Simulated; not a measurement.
Geometry relaxation, with input and output: Ir (part 2 of 2)

Continued. System: Ir (slab, 8 atoms in the cell). Method: DFT RPBE, scalar-relativistic, plane waves, PAW, no spin polarisation; cutoff 420 eV, 6×12×1 k-mesh, Gaussian smearing of 0.1 eV. The structure derives from an entry of the Crystallography Open Database. The input holds or restrains some coordinates.

Geometry of the input (Å; fractional positions):
```
5.4961  0.0000  0.0000
-1.3740  2.3799  0.0000
0.0000  0.0000  23.7313
Ir 0.3333  0.3333  0.3582
Ir 0.8333  0.3333  0.3582
Ir 0.6667  0.6667  0.4527
Ir 0.1667  0.6667  0.4527
Ir 0.0000  0.0000  0.5473
Ir 0.5000  0.0000  0.5473
Ir 0.3333  0.3333  0.6418
Ir 0.8333  0.3333  0.6418
```

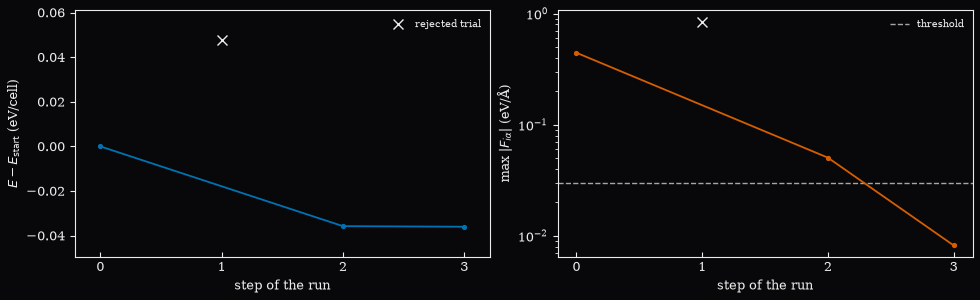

*Progress of the restrained relaxation, step by step (the first geometry is step 0 here and step 1 in the log).*

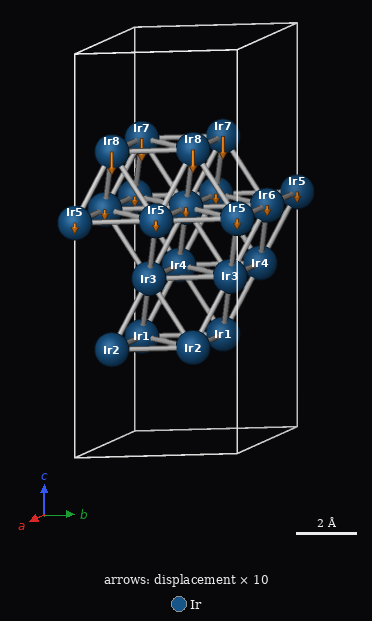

*The starting structure with the displacements as orange arrows, magnified 10 times (ball-and-stick view of the 1 × 2 repeat of the cell, with the vacuum cut short, seen slightly off an axis).*

The largest moves, 0.081 Å, are those of Ir7 and Ir8. The cell doesn't change. Distances before and after: Ir5–Ir7 2.748 → 2.714 Å, Ir3–Ir5 2.748 → 2.716 Å. Over 3 geometry steps the energy falls by 36.0 meV per cell of the calculation. Largest force component left free by the constraints: 0.45 eV/Å at the start, 0.0082 eV/Å at the end. The line search rejected the trial step at point 1 (counted from 0) and went back. (Atoms are counted from 1 in the order of the input.)

```
SCF converged after 6 iterations
Free energy (F): -95586.719689 eV
Harris-Foulkes:  -95586.719688 eV  (|F-HF|=6.08e-8)
Internal energy: -95586.673738 eV  (E = F + TS)
E sigma→0 (E₀):  -95586.696713 eV
Entropy (-TS):   -0.045951 eV (-5.744 meV/atom)
Fermi energy:    6.042746 eV
Dipole field:    D = 0.001027 V/Å  (p = 0.001761 e·Å, saw-weighted, corrected)
Work function:   Φ+ = 5.2896 eV   Φ− = 5.3140 eV
Levels:          The Fermi level and band energies are counted from a zero that moves with the ramp; work functions are not
--- Per-component energies (eV) ---
  E_band       = -3290.373911
  E_kinetic    = 4965.397145
  E_local      = -212276.335795  (includes V_loc(G=0)·N_el)
  E_nonlocal   = 576.223881
  E_hartree    = 103839.182216
  E_xc         = -2136.523542
  E_vxc        = -2387.082862  (∫ρ·V_xc dr)
  E_paw        = -73892.400813  (= ΣΔE_a)
  E_vpaw       = -1846.927975  (= ΣTr[D̂ρ^β])
  E_aug_tail   = 0.000493  (compensation charges beyond the density's cutoff)
  E_efield     = 0.000001  (sawtooth field / dipole correction)
  E_vefield    = 0.004220  (∫n·V_field dr)
  E_ewald      = 83338.034853
  E_core_change = -0.252177  (= ΣΔE_core)
  E_smearing   = -0.045951  (= −TS)
  E_closure    = 0.000000  (closes the sum)
  Σ components = -95586.719689   (vs F -95586.719689, Δ=0.00e0)
--- Forces (eV/Å), atoms counted from 1 ---
  atom   1  Ir     0.00000002     0.00000001     0.37251389
  atom   2  Ir     0.00000002     0.00000001     0.37251389
  atom   3  Ir     0.00000013     0.00000007    -0.36815223
  atom   4  Ir     0.00000013     0.00000007    -0.36815223
  atom   5  Ir    -0.00000001    -0.00000000    -0.00820599
  atom   6  Ir    -0.00000001    -0.00000000    -0.00820599
  atom   7  Ir    -0.00000015    -0.00000008     0.00383969
  atom   8  Ir    -0.00000015    -0.00000008     0.00383969
  max |Σ_I F_I| component: 9.29e-6 eV/Å
--- Band table (eV; the first three rows and the last of 25) ---
  k-point 0: bands = ["-86.8342", "-86.7929", "-86.7723", "-86.7393", "-86.2122", "-86.1757", "-86.1743", "-86.1377", "-44.0030", "-43.9741", "-43.9533", "-43.7175", "-43.6143", "-43.6051", "-43.5824", "-43.4764", "-43.4370", "-43.4370", "-43.3598", "-43.3598", "-43.3475", "-43.3178", "-42.9852", "-42.9787", "-42.9513", "-42.9400", "-42.9268", "-42.8872", "-42.8594", "-42.8594", "-42.8250", "-42.8250", "-4.2067", "-2.7100", "-1.5246", "-1.4534", "-1.3254", "-1.2211", "-0.6777", "-0.2364", "-0.0637", "0.6883", "1.9060", "2.1962", "2.2549", "2.3328", "2.3328", "2.3393", "2.4692", "2.4692", "2.5488", "3.0942", "3.0942", "3.1517", "3.2439", "3.2531", "3.2531", "3.9462", "3.9474", "4.8564", "4.8564", "5.1994", "5.1994", "5.4130", "5.5291", "5.6285", "6.0996", "6.0996", "6.1445", "6.3357", "6.6222", "6.7655", "6.7655", "6.8482", "7.1093", "7.1448", "7.5317", "7.5825", "8.6509", "9.2239", "9.6623", "11.0286"]
  k-point 1: bands = ["-86.8315", "-86.7929", "-86.7701", "-86.7393", "-86.2097", "-86.1757", "-86.1718", "-86.1377", "-43.9839", "-43.9636", "-43.9367", "-43.7157", "-43.6319", "-43.6117", "-43.5800", "-43.4976", "-43.4662", "-43.4470", "-43.3967", "-43.3675", "-43.3312", "-43.3012", "-43.0045", "-42.9748", "-42.9706", "-42.9394", "-42.9245", "-42.8940", "-42.8869", "-42.8679", "-42.8600", "-42.8336", "-3.9480", "-2.4576", "-1.2752", "-1.1933", "-1.1384", "-1.0263", "-0.5281", "-0.0450", "0.1686", "0.7756", "1.7329", "1.9245", "2.0922", "2.1787", "2.2910", "2.5350", "2.5952", "2.6213", "2.6739", "2.8966", "2.9477", "3.0369", "3.2702", "3.2987", "3.3919", "3.4459", "4.1891", "4.6329", "4.6938", "4.7714", "5.1211", "5.2213", "5.2586", "5.2719", "5.5186", "5.6300", "6.0986", "6.2696", "6.4483", "6.5587", "6.7841", "6.8996", "6.9323", "7.1812", "8.0398", "8.1830", "8.9693", "9.4533", "10.8161", "11.2295"]
  k-point 2: bands = ["-86.8240", "-86.7929", "-86.7640", "-86.7393", "-86.2031", "-86.1757", "-86.1651", "-86.1377", "-43.9372", "-43.9354", "-43.8979", "-43.7262", "-43.6573", "-43.6503", "-43.5810", "-43.5437", "-43.5308", "-43.4888", "-43.4741", "-43.3887", "-43.2908", "-43.2602", "-43.0509", "-43.0173", "-42.9911", "-42.9641", "-42.9555", "-42.9384", "-42.9154", "-42.8911", "-42.8861", "-42.8568", "-3.2314", "-1.7950", "-0.6626", "-0.6603", "-0.5711", "-0.5050", "-0.0553", "0.3124", "0.7596", "1.0584", "1.3291", "1.4302", "1.6502", "1.7534", "2.1101", "2.4322", "2.5820", "2.6199", "2.8018", "2.8125", "2.9255", "3.1167", "3.1282", "3.2504", "3.7089", "3.7895", "3.9842", "4.0171", "4.0235", "4.2617", "4.2639", "4.6253", "4.8382", "5.0349", "5.2900", "5.4244", "5.5593", "6.0942", "6.1240", "6.2996", "6.7851", "6.8283", "7.1565", "7.9756", "8.7335", "9.2290", "9.5792", "10.1639", "11.7613", "11.8459"]
  k-point 24: bands = ["-86.7929", "-86.7929", "-86.7393", "-86.7393", "-86.1757", "-86.1757", "-86.1377", "-86.1377", "-43.9069", "-43.9069", "-43.8705", "-43.8705", "-43.7536", "-43.7536", "-43.6482", "-43.6482", "-43.6040", "-43.6040", "-43.5590", "-43.5590", "-43.2628", "-43.2628", "-43.2319", "-43.2319", "-43.0818", "-43.0818", "-43.0484", "-43.0484", "-42.9379", "-42.9379", "-42.8858", "-42.8858", "-0.3506", "-0.3506", "-0.1974", "-0.1974", "0.1704", "0.1704", "0.7631", "0.7631", "0.8282", "0.8282", "1.3135", "1.3135", "1.3497", "1.3497", "1.9538", "1.9538", "2.1199", "2.1199", "2.9524", "2.9524", "3.0756", "3.0756", "3.1260", "3.1260", "3.2685", "3.2685", "4.0812", "4.0812", "4.8553", "4.8553", "4.8668", "4.8668", "5.2100", "5.2100", "6.2605", "6.2605", "6.8168", "6.8168", "7.1658", "7.1658", "8.8690", "8.8690", "9.3718", "9.3718", "10.3861", "10.3861", "12.2039", "12.2039", "13.8641", "13.8641"]
--- Relaxed structure (4 steps of the walk, 3 accepted, 0 SCFs on fresh bases) ---
  F+E_penalty+E_count = -95586.71968855 eV   max|allowed force component| = 8.206e-3 eV/Å
  atoms:
    - { symbol: Ir, position: [0.3333333333, 0.33333333330000003, 0.35817711390000007] }
    - { symbol: Ir, position: [0.8333333333000001, 0.3333333333, 0.35817711390000007] }
    - { symbol: Ir, position: [0.6666666667000001, 0.6666666667000001, 0.4527257046000001] }
    - { symbol: Ir, position: [0.16666666670000002, 0.6666666667000001, 0.4527257046000001] }
    - { symbol: Ir, position: [7.3532448645718536e-9, 7.353244863767696e-9, 0.5455967948223667] }
    - { symbol: Ir, position: [0.5000000073532449, 7.353244863767694e-9, 0.5455967948223667] }
    - { symbol: Ir, position: [0.33333335550994014, 0.3333333555099402, 0.6384085123776588] }
    - { symbol: Ir, position: [0.8333333555099403, 0.33333335550994014, 0.6384085123776588] }
```

Trajectory as extended XYZ (Å, eV, eV/Å), 4 frames, from step=1 to step=4:
```
8
Lattice="5.4961 0.0000 0.0000 -1.3740 2.3799 0.0000 0.0000 0.0000 23.7313" Properties=species:S:1:pos:R:3:forces:R:3 step=1 energy=-95586.68367
Ir    1.3740    0.7933    8.5000    0.0000   0.0000   0.4452
Ir    4.1220    0.7933    8.5000    0.0000   0.0000   0.4452
Ir    2.7480    1.5866   10.7438    0.0000   0.0000  -0.0282
Ir    0.0000    1.5866   10.7438    0.0000   0.0000  -0.0282
Ir    0.0000    0.0000   12.9875    0.0000   0.0000   0.0282
Ir    2.7480    0.0000   12.9875    0.0000   0.0000   0.0282
Ir    1.3740    0.7933   15.2313    0.0000   0.0000  -0.4452
Ir    4.1220    0.7933   15.2313    0.0000   0.0000  -0.4452
8
Lattice="5.4961 0.0000 0.0000 -1.3740 2.3799 0.0000 0.0000 0.0000 23.7313" Properties=species:S:1:pos:R:3:forces:R:3 step=2 energy=-95586.63607 accepted=F
Ir    1.3740    0.7933    8.5000    0.0000   0.0000   0.2728
Ir    4.1220    0.7933    8.5000    0.0000   0.0000   0.2728
Ir    2.7480    1.5866   10.7438    0.0000   0.0000  -0.9276
Ir    0.0000    1.5866   10.7438    0.0000   0.0000  -0.9276
Ir    0.0000    0.0000   12.8986    0.0000   0.0000  -0.1948
Ir    2.7480    0.0000   12.8986    0.0000   0.0000  -0.1948
Ir    1.3740    0.7933   15.0365    0.0000   0.0000   0.8499
Ir    4.1220    0.7933   15.0365    0.0000   0.0000   0.8499
8
Lattice="5.4961 0.0000 0.0000 -1.3740 2.3799 0.0000 0.0000 0.0000 23.7313" Properties=species:S:1:pos:R:3:forces:R:3 step=3 energy=-95586.71943
Ir    1.3740    0.7933    8.5000    0.0000   0.0000   0.3688
Ir    4.1220    0.7933    8.5000    0.0000   0.0000   0.3688
Ir    2.7480    1.5866   10.7438    0.0000   0.0000  -0.3889
Ir    0.0000    1.5866   10.7438    0.0000   0.0000  -0.3889
Ir    0.0000    0.0000   12.9460    0.0000   0.0000  -0.0306
Ir    2.7480    0.0000   12.9460    0.0000   0.0000  -0.0306
Ir    1.3740    0.7933   15.1442    0.0000   0.0000   0.0506
Ir    4.1220    0.7933   15.1442    0.0000   0.0000   0.0506
8
Lattice="5.4961 0.0000 0.0000 -1.3740 2.3799 0.0000 0.0000 0.0000 23.7313" Properties=species:S:1:pos:R:3:forces:R:3 step=4 energy=-95586.71969
Ir    1.3740    0.7933    8.5000    0.0000   0.0000   0.3725
Ir    4.1220    0.7933    8.5000    0.0000   0.0000   0.3725
Ir    2.7480    1.5866   10.7438    0.0000   0.0000  -0.3682
Ir    0.0000    1.5866   10.7438    0.0000   0.0000  -0.3682
Ir    0.0000    0.0000   12.9477    0.0000   0.0000  -0.0082
Ir    2.7480    0.0000   12.9477    0.0000   0.0000  -0.0082
Ir    1.3740    0.7933   15.1502    0.0000   0.0000   0.0038
Ir    4.1220    0.7933   15.1502    0.0000   0.0000   0.0038
```

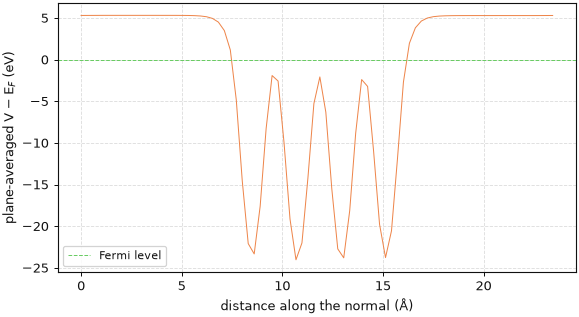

*Plane average of the electrostatic potential energy of an electron across the cell, from the Fermi level.*

The vacuum level lies 5.29 eV above the Fermi level on the upper side and 5.31 eV on the lower.

Summary:

- outcome: converged under the restraints of the input
- electrons treated: 136
- free energy: −95586.7197 eV
- work function, top face: 5.29 eV
- work function, bottom face: 5.31 eV
- Fermi energy: 6.043 eV
- gap on the k-point mesh: none (metallic)
- final volume: 310.40 Å³
- work function (upper face): 5.29 eV
- largest force (length of the vector) at the end, held atoms and coordinates included: 0.373 eV/Å
- hardware: 2 threads of Intel Xeon (Sapphire Rapids), 64 GiB of memory available, shared host
- wall time: 75 s (CPU time 2.5 min)
- peak memory: 0.91 GiB

Spin–orbit coupling is left out, which matters for Ir.
